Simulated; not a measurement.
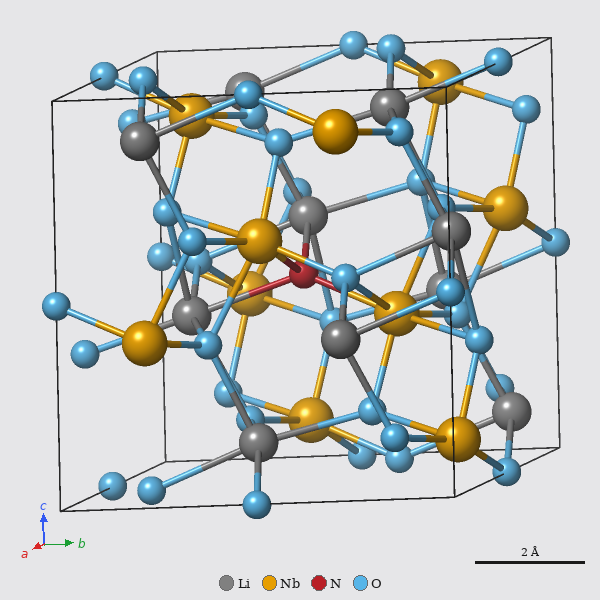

Ball-and-stick drawing of the structure, looking slightly off an axis. The lines enclose the supercell; boundary atoms appear with their images. The host is LiNbO3, in a cell of 40 sites, and the cell is neutral.

Which defect is modelled here, and what are its neighbours?

Answer. Nitrogen on an oxygen site (a substitutional impurity). It is bonded to two Li and two Nb (about 2.2 to 2.3 Å to Li, 2.0 to 2.1 Å to Nb). Some metal-metal contacts may not be counted.

Run with an electronic-structure code, DFT PBE, scalar-relativistic, plane waves, PAW and these settings: a plane-wave cutoff of 420 eV, a 2×2×2 grid in reciprocal space, Gaussian smearing of 0.01 eV, collinear spins.

Is a magnetic moment found?

Answer. Yes, a net moment of 1.0 μB per cell in this solution.

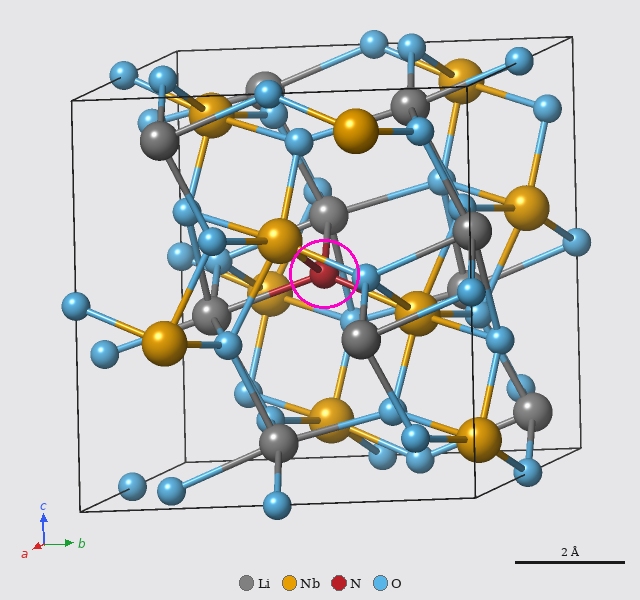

The same cell with a ring at the defect's site.

The atoms were relaxed in the host's cell with DFT PBE, scalar-relativistic, plane waves, PAW.

Cost: the PBE relaxation behind this (40 atoms in its input) took 2.3 min of wall time on 4 threads of Intel Xeon 6975P-C (Granite Rapids), with a peak memory of 2.1 GiB. The machine was shared, and the program was a development build.
